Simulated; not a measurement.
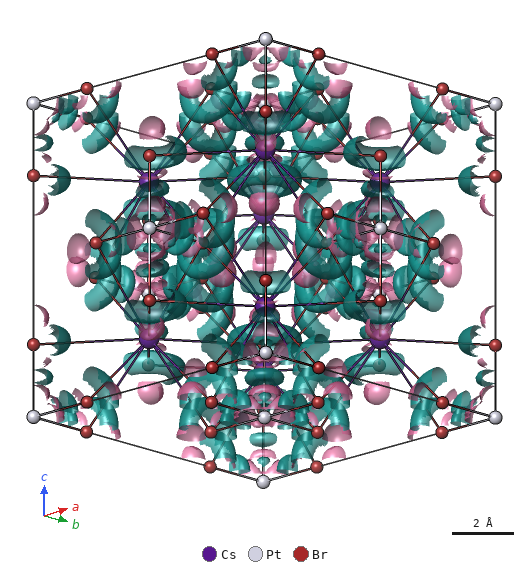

Figure 1: Cs₂PtBr₆. Deformation density (self-consistent density less superposed neutral spherical atoms): teal surfaces at +0.03 and pink ones at −0.03 e/Å³, in the conventional cell seen at an oblique angle (the regions close to the nuclei are left out). Cores are masked to 1.0 Å (Cs), 0.9 Å (Pt) and 0.8 Å (Br).

Space group Fm-3m. The cell comes from a database of computed structures, not from a measurement.

The calculation used an electronic-structure code, DFT PBE, scalar-relativistic, plane waves, PAW.

In a PAW calculation such maps are meaningful between the atoms, not at the nuclei.

**Describe the bonding charge.**

Br–Pt (2.50 Å): Δρ is +0.07 e/Å³ at the midpoint, with a peak of 0.09 e/Å³ 1.1 Å from Br: charge gathers in the bond, as in covalent bonding.
Over the whole cell, outside the masked cores, the largest gain, 0.09 e/Å³, lies 1.1 Å from a bromine nucleus and 1.4 Å from a platinum one, and the largest loss lies at the edge of the masked core of Pt.
The rearranged charge, half the integral of |Δρ|, is about 0.20 e an atom.
Bader charges: Cs +0.84, Pt +0.58 and Br −0.38 e.

**Metal or insulator at this level?**

It is gapped, with a Kohn–Sham gap of 1.4 eV on the k-point mesh.

Cost of the run: 66 s on 1 thread of Arm Neoverse V2, with other jobs on the host, peak memory 0.6 GiB.
